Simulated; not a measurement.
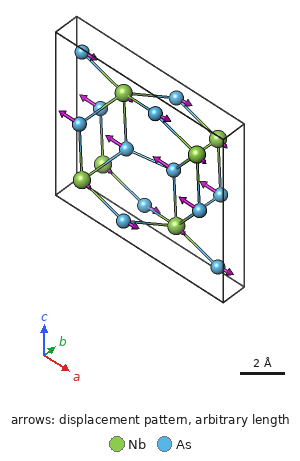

The lowest optical mode of solid NbAs2, space group C2/m (No. 12), at the zone centre. Displacements are drawn as purple arrows; their common scale and sign are arbitrary. A ball-and-stick model of the conventional cell (2 times the calculation's cell), seen slightly off an axis. Lengths and directions refer to the drawn axes.

Computed with DFT PBEsol, scalar-relativistic, plane waves, PAW.

The input:
```yaml
crystal:
  lattice:
    - [4.6672242782, -1.6799289262, 0.0023515776]
    - [4.6672242782, 1.6799289262, 0.0023515776]
    - [-3.8137983493, 0.0, 6.7755941365]
  atoms:
    - { symbol: Nb, position: [0.1568835266, 0.1568835266, 0.1956761186] }
    - { symbol: Nb, position: [0.8431164734, 0.8431164734, 0.8043238814] }
    - { symbol: As, position: [0.4050616497, 0.4050616497, 0.1081596046] }
    - { symbol: As, position: [0.5949383503, 0.5949383503, 0.8918403954] }
    - { symbol: As, position: [0.8586712585, 0.8586712585, 0.4716281193] }
    - { symbol: As, position: [0.1413287415, 0.1413287415, 0.5283718807] }
basis:
  ecutwfc: 420
kpoints:
  mp_grid: { grid: [12, 12, 6] }
hamiltonian:
  xc: pbesol
scf:
  occupations: { method: fermi_dirac, width: 0.15 }
output:
  eigenvalues: true
phonons:
  method: dfpt
  eigenvectors: true
```

Launched with:
```bash
dft run input.yaml --threads 2 --pin off --max-ram 7168MiB --backend cpu --events-out ev --progress --plain --runs-dir out
```

The frequencies depend somewhat on the k-mesh and the smearing.

> Is the structure stable against all modes at this point?

Yes: this softest mode has a real frequency, and so have all others here. That speaks for this wave vector alone: the rest of the zone wasn't checked in this run. This is the B_u mode at 131 cm⁻¹, the lowest optical level, infrared-active by symmetry. The kinetic energy is shared as As 92 %, Nb 8 %. The crystal is a metal, so free carriers screen the infrared response.

A run of the PBEsol phonon calculation behind this needed 7 min of wall time on 2 threads of Intel Xeon 6975P-C (Granite Rapids), with a peak memory of 4 GiB. The host was shared with other jobs. The program was a development build.
